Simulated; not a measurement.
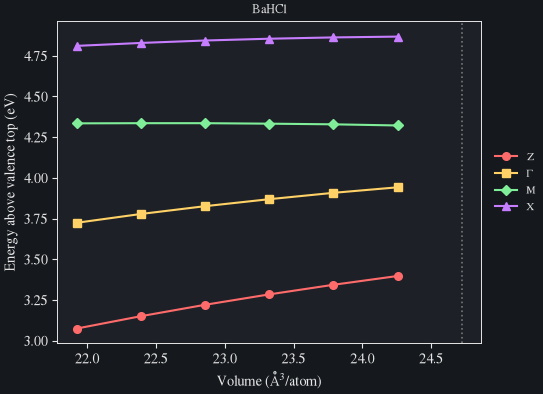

Lowest conduction level at each named k point, counted from the valence-band top at Z. One run is left out (dotted line).

System: BaHCl, space group P4/nmm (No. 129), 6 atoms in the cell. The cell is scaled at fixed shape and fractional positions. At 23.32 Å³/atom, a = 4.408 Å, c = 7.202 Å (tetragonal axes). PBE, built-in PAW, no spin polarisation, no spin-orbit coupling, 6×6×4 k mesh, 420 eV cutoff, Fermi-Dirac smearing of 0.05 eV.

```csv
volume,Z (eV),Γ (eV),M (eV),X (eV),pressure (GPa)
21.92 Å³/atom,3.07,3.72,4.34,4.81,3.0
22.39 Å³/atom,3.15,3.78,4.34,4.83,2.1
22.86 Å³/atom,3.22,3.83,4.34,4.84,1.2
23.32 Å³/atom,3.28,3.87,4.33,4.86,0.5
23.79 Å³/atom,3.34,3.91,4.33,4.86,−0.2
24.26 Å³/atom,3.40,3.94,4.32,4.87,−0.8
```

Q: What does the missing run, at 24.72 Å³/atom, give?

A: Fits through the other points against the logarithm of the volume give 3.46 eV at Z, 3.99 eV at Γ, 4.32 eV at M and 4.88 eV at X (straight lines). The run itself gives 3.45, 3.97, 4.32 and 4.87 eV, within 0.02 eV of the estimates.

Q: What are the deformation potentials dE/d ln V?

A: Straight lines against ln V have slopes of +3.1 eV at Z, +2.1 eV at Γ, −0.2 eV at M and +0.5 eV at X.

LDA, GGA and most meta-GGA functionals understate gaps.

Run times: 7 timed runs behind this (PBE single point; inputs of 6 atoms) needed 2.6 to 5.3 s of wall time each (median 4.4 s), on 1 to 2 threads of Arm Neoverse V2 or Intel Xeon at 2.3 GHz. Launch command of the longest: `dft run input.yaml --threads 1 --pin off --max-ram 3584MiB --backend cpu --events-out ev --progress --plain --runs-dir out`. The hosts were shared, so the times are rough. The program was a development build.
